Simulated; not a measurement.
```xyz
13
Lattice="0.0000 0.0000 -5.0180 0.0000 -5.4217 0.0000 -4.6953 2.7108 0.0000" Properties=species:S:1:pos:R:3 pbc="T T T"
Al    0.0000   -1.7945   -2.4748
Al   -1.5541    0.8973   -2.4748
Al   -3.1412   -1.8136   -2.4748
Al   -1.5240   -0.8799   -4.9963
Al   -3.1714    1.8310   -4.9963
Al    0.0000   -3.6620   -4.9963
N     0.0000   -1.9160   -0.6126
N    -1.6593    0.9580   -0.6126
N    -3.0360   -1.7528   -0.6126
N    -1.6111   -0.9302   -3.0241
N    -3.0842    1.7806   -3.0241
N     0.0000   -3.5613   -3.0241
F     0.0000    0.0000   -4.3704
```

The SCF solution may not be the lowest one; spin-polarised.

The calculation used DFT PBE, scalar-relativistic, plane waves, PAW.

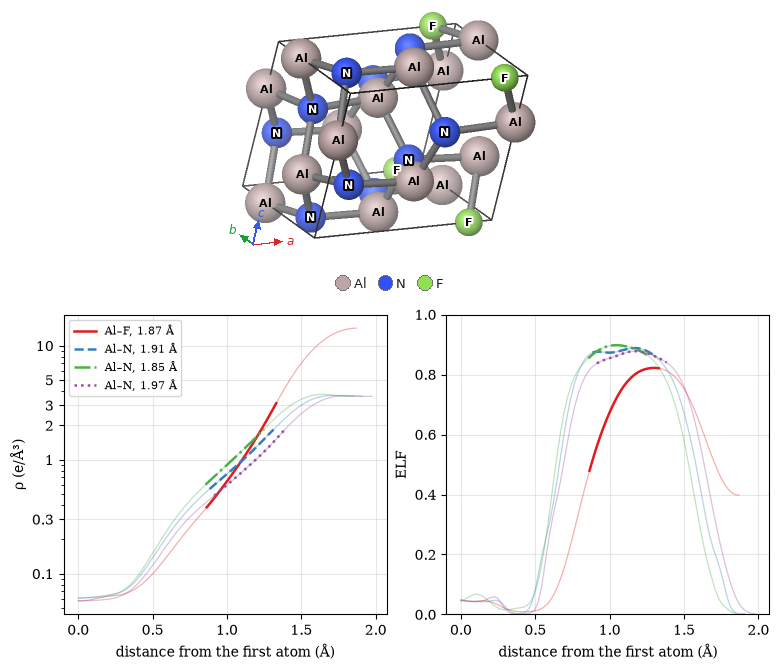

Al6N6F (cell with a defect). Valence electron density and ELF along straight lines between neighbouring atoms. Thin, pale parts lie inside the atomic spheres. The structure is drawn too.

The density is the valence pseudo-density of a PAW calculation; it isn't the true density close to the nuclei.

> What can be read from the curves?

Al–F (1.87 Å): the density is about 0.5 e/Å³ at the midpoint; the ELF peaks at about 0.80 in the valence shell of F, 0.6 Å from its nucleus, and is about 0.60 at the midpoint.
Al–N (1.91 Å): ρ is about 0.67 e/Å³ halfway; the ELF peaks at about 0.90 in the valence shell of N, 0.7 Å from its nucleus, and is about 0.85 at the midpoint.
Al–N (1.85 Å): ρ at the midpoint is about 0.73 e/Å³; the ELF peaks at about 0.90 between the atoms.
Al–N (1.97 Å): ρ is about 0.58 e/Å³ halfway; the ELF peaks at about 0.90 in the valence shell of N, 0.8 Å from its nucleus, and is about 0.85 at the midpoint.

Cost: the PBE relaxation behind this (13 atoms in its input) took 9.5 s of wall time on 4 threads of Intel Xeon Platinum 8488C (Sapphire Rapids), with a peak memory of 0.52 GiB. Command: `dft run input.yaml --threads 4 --pin off --max-ram 8192MiB --backend cpu --events-out ev --progress --plain --runs-dir out`. The host was shared with other jobs. The program was a development build.
